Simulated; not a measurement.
Consider MgCo3C.

```cif
data_structure
_symmetry_space_group_name_H-M 'P 1'
_symmetry_Int_Tables_number 1
_cell_length_a 3.7710
_cell_length_b 3.7710
_cell_length_c 3.7710
_cell_angle_alpha 90.000
_cell_angle_beta 90.000
_cell_angle_gamma 90.000
_cell_volume 53.63
loop_
_atom_site_label
_atom_site_type_symbol
_atom_site_fract_x
_atom_site_fract_y
_atom_site_fract_z
_atom_site_occupancy
Mg1 Mg 0.00000 0.00000 0.00000 1
Co1 Co 0.00000 0.50000 0.50000 1
Co2 Co 0.50000 0.00000 0.50000 1
Co3 Co 0.50000 0.50000 0.00000 1
C1 C 0.50000 0.50000 0.50000 1
```

Space group Pm-3m; a structure from a database of computed crystals, not necessarily the ambient phase; started from the database_221 prototype, which need not be the ambient phase; spin-polarised.

The calculation used DFT PBE, scalar-relativistic, plane waves, PAW.

What can the converged valence pseudo-density, electron localisation function and spin density tell about the bonding?

Co–C (1.89 Å): ρ is about 0.87 e/Å³ halfway; the ELF peaks at about 0.75 in the valence shell of C, 0.6 Å from its nucleus, and is about 0.30 at the midpoint.
Mg–Co (2.67 Å): ρ is about 0.2 e/Å³ halfway, with its minimum of 0.16 e/Å³ about 1.1 Å from Mg; the ELF is about 0.30 at the midpoint; no localised pair shows between them.
The spin density sits on Co: +0.4 μB (×3) in one cell of 5 atoms: parallel moments (a ferromagnetic arrangement) in this solution. The cell of the calculation (5 atoms) carries 1.1 μB of net spin moment.

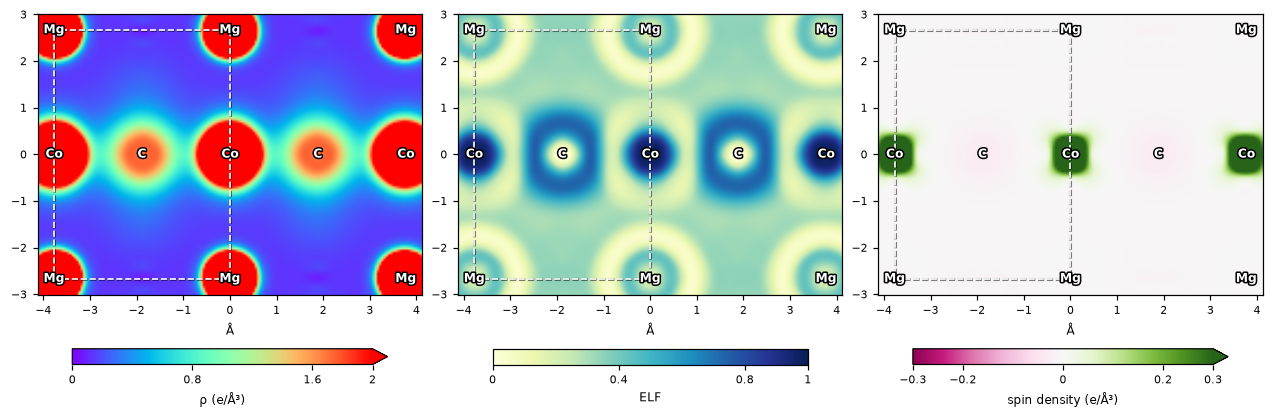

Computed valence pseudo-density, electron localisation function and spin density on the (101̄) plane of the conventional cell, in this order. 

Core electrons are frozen (PAW), and the valence fields are smoothed inside the atomic spheres.

Time and hardware: the PBE cell relaxation behind this (5 atoms in its input) took 84 s (wall time) on one thread of Arm Neoverse V2, with a peak memory of 0.47 GiB. Command: `dft run input.yaml --threads 1 --pin off --max-ram 2560MiB --backend cpu --events-out ev --progress --plain --runs-dir out`. The host was shared, and the program was a development build.
